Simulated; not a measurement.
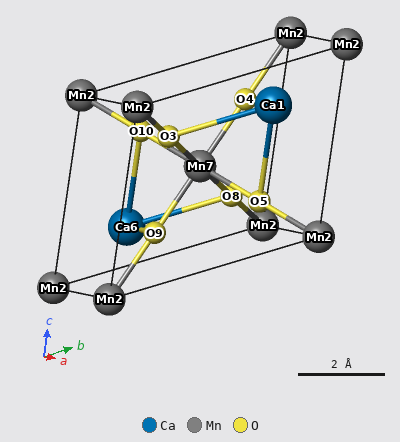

Fig. 1: The structure as given in the input (ball-and-stick view of the reduced cell, seen at an oblique angle; atoms are numbered from 1 in the order of the input). An atom can appear more than once, as a periodic image.

# CaMnO3: one change and its effect

System: CaMnO3 (10 atoms in the cell).
Method of the first run: DFT PBE+U, scalar-relativistic, plane waves, PAW, Ueff = 2 eV on Mn d, spin-polarised.

The structure derives from a Materials Project entry. Text and figures count atoms from 1; the logs count them from 0 in places.

**The input, the first run**
```yaml
crystal:
  lattice:
    - [3.801716, 0.0, 3.801716]
    - [0.0, 3.801716, 3.801716]
    - [0.0, 0.0, 7.603432]
  atoms:
    - { symbol: Ca, position: [0.5, 0.5, 0.75] }
    - { symbol: Mn, position: [0.0, 0.0, 0.0], spin: 4.0 }
    - { symbol: O, position: [0.5, 0.0, 0.75] }
    - { symbol: O, position: [0.0, 0.5, 0.75] }
    - { symbol: O, position: [0.0, 0.0, 0.25] }
    - { symbol: Ca, position: [0.5, 0.5, 0.25] }
    - { symbol: Mn, position: [0.0, 0.0, 0.5], spin: -4.0 }
    - { symbol: O, position: [0.5, 0.0, 0.25] }
    - { symbol: O, position: [0.0, 0.5, 0.25] }
    - { symbol: O, position: [0.0, 0.0, 0.75] }
basis:
  ecutwfc: 420
kpoints:
  mp_grid: { grid: [10, 10, 5] }
hamiltonian:
  xc: pbe
  hubbard: { sites: [{ species: Mn, l: d, u_eff: 2.0 }] }
scf:
  occupations: { method: gaussian, width: 0.05 }
output:
  forces: true
  stress: true
  eigenvalues: true
  populations: true
magnetization:
  spin_polarized: true
```

Launched with:
```bash
dft run input.yaml --threads 1 --pin off --max-ram 2560MiB --backend cpu --events-out ev --progress --plain --runs-dir out
```

Hardware: 1 thread of AMD EPYC (Zen 3), 24 GiB of memory available, shared host.

**Output, shortened to warnings, some set-up lines, iterations and results (the first run)**
```
Basis set: ecut = 420 eV, 2109 PW (Γ), exchange–correlation on 72×72×108 points (8 copies of the dense FFT grid, shifted against one another)
Symmetry: 48 space group operations
k-points: 28 of 500
Initial density: superposition of atomic densities (chi_scale 0.1, normalization cell, long waves kept (reshape's long-wave potential 0.00 eV rms))
[...]
SCF iter   1: F=—  HF=-14840.594784 eV  |F-HF|=—  |Δ(HF+E_count)|=         —  Δρ=7.09e-2 (↑7.09e-2 ↓7.09e-2)  dr2=1.71e1  dr2_m=6.25e-1  M=0.000 μB ∫|m|=6.659 μB  β_m=0.30  …
SCF iter   2: F=—  HF=-14839.747467 eV  |F-HF|=—  |Δ(HF+E_count)|=   8.47e-1  Δρ=4.32e-2 (↑4.32e-2 ↓4.32e-2)  dr2=3.30e0  dr2_m=9.48e-1  M=0.000 μB ∫|m|=6.687 μB  β_m=0.30  …
SCF iter   3: F=—  HF=-14839.988922 eV  |F-HF|=—  |Δ(HF+E_count)|=   2.41e-1  Δρ=2.90e-2 (↑2.90e-2 ↓2.90e-2)  dr2=1.20e0  dr2_m=4.99e-1  M=0.000 μB ∫|m|=6.588 μB  β_m=0.30  …
SCF iter   4: F=—  HF=-14840.286428 eV  |F-HF|=—  |Δ(HF+E_count)|=   2.98e-1  Δρ=2.07e-2 (↑2.07e-2 ↓2.07e-2)  dr2=7.07e-1  dr2_m=2.23e-1  M=0.000 μB ∫|m|=6.456 μB  β_m=0.30  …
SCF iter   5: F=—  HF=-14840.362138 eV  |F-HF|=—  |Δ(HF+E_count)|=   7.57e-2  Δρ=1.68e-2 (↑1.68e-2 ↓1.68e-2)  dr2=2.20e-1  dr2_m=2.24e-1  M=0.000 μB ∫|m|=6.395 μB  β_m=0.30  …
[... 7 lines ...]
SCF iter  13: F=—  HF=-14840.611641 eV  |F-HF|=—  |Δ(HF+E_count)|=   3.09e-4  Δρ=1.49e-4 (↑1.49e-4 ↓1.49e-4)  dr2=4.06e-5  dr2_m=1.56e-5  M=0.000 μB ∫|m|=5.948 μB  β_m=0.86  …
SCF iter  14: F=—  HF=-14840.611663 eV  |F-HF|=—  |Δ(HF+E_count)|=   2.21e-5  Δρ=2.19e-5 (↑2.19e-5 ↓2.19e-5)  dr2=2.73e-6  dr2_m=9.93e-8  M=0.000 μB ∫|m|=5.948 μB  β_m=0.93  …
SCF iter  15: F=—  HF=-14840.611663 eV  |F-HF|=—  |Δ(HF+E_count)|=   1.76e-7  Δρ=1.37e-5 (↑1.37e-5 ↓1.37e-5)  dr2=7.09e-7  dr2_m=3.02e-9  M=0.000 μB ∫|m|=5.948 μB  β_m=0.97  …
SCF iter  16: F=-14840.611663 eV  HF=-14840.611663 eV  |F-HF|=2.32e-9  |Δ(HF+E_count)|=   7.91e-8  Δρ=1.11e-6 (↑1.11e-6 ↓1.11e-6)  dr2=6.45e-9  dr2_m=8.66e-11  M=0.000 μB …
SCF 1 converged in 16 iterations: F = -14840.611663 eV  dr2 = 6.45e-9
SCF converged after 16 iterations
Magnetization: 0.0000 μB (43.0000 up, 43.0000 down)
Absolute magnetization: 5.9463 μB (∫|ρ↑−ρ↓|, with the PAW one-centre terms)
Spin contamination: 2.9813 ħ² per cell (⟨S²⟩ above its minimum at these occupations)
Per-site moments (μB) at R_I (Å): [(4.0124519105780246e-16, 1.1088904050449757), (2.421764210040404, 0.7841039249999998), (7.916310441905715e-17, 0.784103925), (9.98058163677295e-17, 0.784103925), (5.359551674122569e-16, 0.784103925), (-4.019922259654342e-16, 1.108890405044976), …
Free energy (F): -14840.611663 eV
Harris-Foulkes:  -14840.611663 eV  (|F-HF|=2.32e-9)
Internal energy: -14840.611663 eV  (E = F + TS)
E sigma→0 (E₀):  -14840.611663 eV
Fermi energy:    9.965511 eV
--- Per-component energies (eV) ---
  E_band       = -796.917871
  E_kinetic    = 2204.196304
  E_local      = -7641.684161  (includes V_loc(G=0)·N_el)
  E_nonlocal   = 886.143775
  E_hartree    = 2938.368203
  E_xc         = -946.288082
  E_vxc        = -1200.745763  (∫ρ·V_xc dr)
  E_hubbard    = 2.843785  (on-site DFT+U / exact-exchange correction)
  E_vhub       = -4.502832  (the Hubbard potential's part of the band-sum identity)
  E_paw        = -5252.524129  (= ΣΔE_a)
  E_vpaw       = -917.076139  (= ΣTr[D̂ρ^β])
  E_aug_tail   = 0.014827  (compensation charges beyond the density's cutoff)
  E_ewald      = -7031.682186
  E_smearing   = -0.000000  (= −TS)
  E_closure    = -0.000000  (closes the sum)
  Σ components = -14840.611663   (vs F -14840.611663, Δ=0.00e0)
--- Forces (eV/Å), atoms counted from 1 ---
  atom   1  Ca     0.00000000     0.00000000    -0.00000000
  atom   2  Mn     0.00000000     0.00000000     0.00000000
  atom   3  O     -0.00000000     0.00000000    -0.00000000
  atom   4  O      0.00000000    -0.00000000    -0.00000000
  atom   5  O     -0.00000000     0.00000000    -0.00000000
  atom   6  Ca     0.00000000    -0.00000000     0.00000000
  atom   7  Mn    -0.00000000    -0.00000000    -0.00000000
  atom   8  O      0.00000000     0.00000000    -0.00000000
  atom   9  O     -0.00000000     0.00000000    -0.00000000
  atom  10  O      0.00000000     0.00000000     0.00000000
  max |Σ_I F_I| component: 8.62e-29 eV/Å
--- Stress (GPa, compression-positive) ---
       -5.285580      -0.000000       0.000000
       -0.000000      -5.285580      -0.000000
        0.000000      -0.000000      -5.285580
  P = ⅓ Tr σ = -5.2856 GPa (-52.856 kbar)
Occupation matrices written to [file]
--- Löwdin populations: 10 sites ---
  site symbol       q [e]    m [muB]
     0     Ca      8.3002     0.0000
[...]
```

The input of the second run differs as follows (lines with − go, lines with + come):
```diff
-  hubbard: { sites: [{ species: Mn, l: d, u_eff: 2.0 }] }
+  hubbard: { sites: [{ species: Mn, l: d, u_eff: 6.0 }] }
```

Predict how the results change.

The total energies belong to different models, so their difference says nothing on which is more stable or more accurate. The gap on the mesh goes from 0.54 to 0.24 eV. The pressure goes from −5.29 to −1.65 GPa. The SCF takes 22 iterations against 16.

**Output, shortened to warnings, some set-up lines, iterations and results (the second run)**
```
Basis set: ecut = 420 eV, 2109 PW (Γ), exchange–correlation on 72×72×108 points (8 copies of the dense FFT grid, shifted against one another)
Symmetry: 48 space group operations
k-points: 28 of 500
Initial density: superposition of atomic densities (chi_scale 0.1, normalization cell, long waves kept (reshape's long-wave potential 0.00 eV rms))
[...]
SCF iter   1: F=—  HF=-14835.036507 eV  |F-HF|=—  |Δ(HF+E_count)|=         —  Δρ=6.27e-2 (↑6.27e-2 ↓6.27e-2)  dr2=1.38e1  dr2_m=2.92e-1  M=0.000 μB ∫|m|=7.885 μB  β_m=1.00  …
SCF iter   2: F=—  HF=-14834.184976 eV  |F-HF|=—  |Δ(HF+E_count)|=   8.52e-1  Δρ=2.89e-2 (↑2.89e-2 ↓2.89e-2)  dr2=2.35e0  dr2_m=1.72e-1  M=0.000 μB ∫|m|=7.872 μB  β_m=0.30  …
SCF iter   3: F=—  HF=-14834.555026 eV  |F-HF|=—  |Δ(HF+E_count)|=   3.70e-1  Δρ=2.12e-2 (↑2.12e-2 ↓2.12e-2)  dr2=1.23e0  dr2_m=1.08e-1  M=0.000 μB ∫|m|=7.781 μB  β_m=0.30  …
SCF iter   4: F=—  HF=-14834.819035 eV  |F-HF|=—  |Δ(HF+E_count)|=   2.64e-1  Δρ=1.43e-2 (↑1.43e-2 ↓1.43e-2)  dr2=6.34e-1  dr2_m=9.20e-3  M=0.000 μB ∫|m|=7.739 μB  β_m=1.00  …
SCF iter   5: F=—  HF=-14834.933432 eV  |F-HF|=—  |Δ(HF+E_count)|=   1.14e-1  Δρ=1.02e-2 (↑1.02e-2 ↓1.02e-2)  dr2=2.55e-1  dr2_m=3.85e-2  M=0.000 μB ∫|m|=7.606 μB  β_m=0.30  …
[... 13 lines ...]
SCF iter  19: F=—  HF=-14835.266462 eV  |F-HF|=—  |Δ(HF+E_count)|=   3.50e-3  Δρ=2.58e-4 (↑2.58e-4 ↓2.58e-4)  dr2=3.69e-6  dr2_m=6.66e-5  M=0.000 μB ∫|m|=6.930 μB  β_m=0.62  …
SCF iter  20: F=—  HF=-14835.266564 eV  |F-HF|=—  |Δ(HF+E_count)|=   1.02e-4  Δρ=3.44e-5 (↑3.44e-5 ↓3.44e-5)  dr2=3.78e-6  dr2_m=7.03e-8  M=0.000 μB ∫|m|=6.914 μB  β_m=0.81  …
SCF iter  21: F=—  HF=-14835.266564 eV  |F-HF|=—  |Δ(HF+E_count)|=   3.37e-7  Δρ=1.93e-5 (↑1.93e-5 ↓1.93e-5)  dr2=1.29e-6  dr2_m=2.97e-8  M=0.000 μB ∫|m|=6.914 μB  β_m=0.91  …
SCF iter  22: F=-14835.266564 eV  HF=-14835.266564 eV  |F-HF|=1.74e-8  |Δ(HF+E_count)|=   1.11e-7  Δρ=2.79e-6 (↑2.79e-6 ↓2.79e-6)  dr2=2.70e-8  dr2_m=2.66e-10  M=0.000 μB …
SCF 1 converged in 22 iterations: F = -14835.266564 eV  dr2 = 2.70e-8
SCF converged after 22 iterations
Magnetization: 0.0000 μB (43.0000 up, 43.0000 down)
Absolute magnetization: 6.9123 μB (∫|ρ↑−ρ↓|, with the PAW one-centre terms)
Spin contamination: 3.2862 ħ² per cell (⟨S²⟩ above its minimum at these occupations)
Per-site moments (μB) at R_I (Å): [(4.679285457547075e-16, 1.1088904050449757), (2.786400337381959, 0.7841039249999998), (9.2843229040897e-17, 0.784103925), (8.290196487485257e-17, 0.784103925), (4.877684114626674e-16, 0.784103925), (-4.685908367267666e-16, 1.108890405044976), (-2.786400337381959, …
Free energy (F): -14835.266564 eV
Harris-Foulkes:  -14835.266564 eV  (|F-HF|=1.74e-8)
Internal energy: -14835.266561 eV  (E = F + TS)
E sigma→0 (E₀):  -14835.266562 eV
Entropy (-TS):   -0.000003 eV (-0.000 meV/atom)
Fermi energy:    9.908761 eV
--- Per-component energies (eV) ---
  E_band       = -815.832645
  E_kinetic    = 2203.149741
  E_local      = -7630.506362  (includes V_loc(G=0)·N_el)
  E_nonlocal   = 886.887310
  E_hartree    = 2928.436380
  E_xc         = -946.473905
  E_vxc        = -1200.963278  (∫ρ·V_xc dr)
  E_hubbard    = 7.435729  (on-site DFT+U / exact-exchange correction)
  E_vhub       = -14.976394  (the Hubbard potential's part of the band-sum identity)
  E_paw        = -5252.528137  (= ΣΔE_a)
  E_vpaw       = -916.304621  (= ΣTr[D̂ρ^β])
  E_aug_tail   = 0.014869  (compensation charges beyond the density's cutoff)
  E_ewald      = -7031.682186
  E_smearing   = -0.000003  (= −TS)
  E_closure    = -0.000000  (closes the sum)
  Σ components = -14835.266564   (vs F -14835.266564, Δ=0.00e0)
--- Forces (eV/Å), atoms counted from 1 ---
  atom   1  Ca     0.00000000    -0.00000000     0.00000000
  atom   2  Mn    -0.00000000     0.00000000    -0.00000000
  atom   3  O     -0.00000000    -0.00000000    -0.00000000
  atom   4  O      0.00000000    -0.00000000    -0.00000000
  atom   5  O      0.00000000     0.00000000    -0.00000000
  atom   6  Ca     0.00000000    -0.00000000     0.00000000
  atom   7  Mn    -0.00000000    -0.00000000    -0.00000000
  atom   8  O      0.00000000     0.00000000     0.00000000
  atom   9  O     -0.00000000     0.00000000     0.00000000
  atom  10  O     -0.00000000     0.00000000     0.00000000
  max |Σ_I F_I| component: 1.58e-29 eV/Å
--- Stress (GPa, compression-positive) ---
       -1.646360       0.000000      -0.000000
        0.000000      -1.646360      -0.000000
        0.000000      -0.000000      -1.646360
  P = ⅓ Tr σ = -1.6464 GPa (-16.464 kbar)
Occupation matrices written to [file]
--- Löwdin populations: 10 sites ---
  site symbol       q [e]    m [muB]
[...]
```

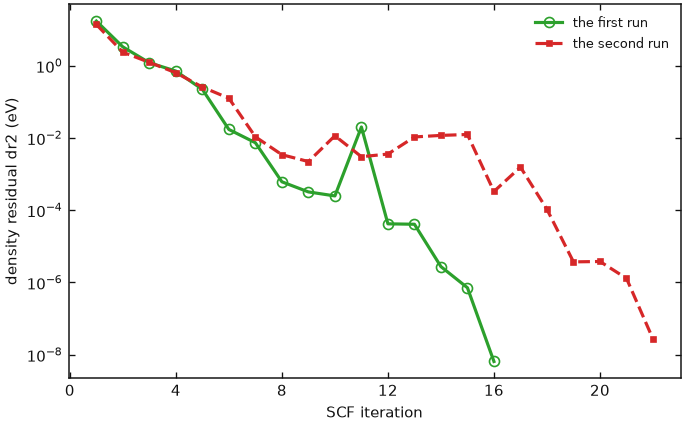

Fig. 2: Convergence of the two runs: density residual dr2 against the SCF iteration. The first run takes 16 iterations in all, and the second run takes 22.

**The two runs side by side**

| quantity | the first run | the second run |
| --- | --- | --- |
| outcome | converged | converged |
| free energy per atom (eV) | −1484.0612 | −1483.5267 |
| gap on the mesh (eV) | 0.54 | 0.24 |
| net moment of the cell (μB) | 0.00 | 0.00 |
| absolute moment of the cell (μB) | 5.95 | 6.91 |
| pressure (GPa) | −5.29 | −1.65 |
| largest force (eV/Å) | 0.000 | 0.000 |
| SCF iterations | 16 | 22 |
| irreducible k-points | 28 | 28 |
| plane waves at Γ | 2109 | 2109 |
| wall time (shared host) | 26 s | 28 s |

For both runs: The electronic state found may not be the lowest one. For the first run: The cell is under a tension of 5.3 GPa at this level, so it is not at its equilibrium volume.
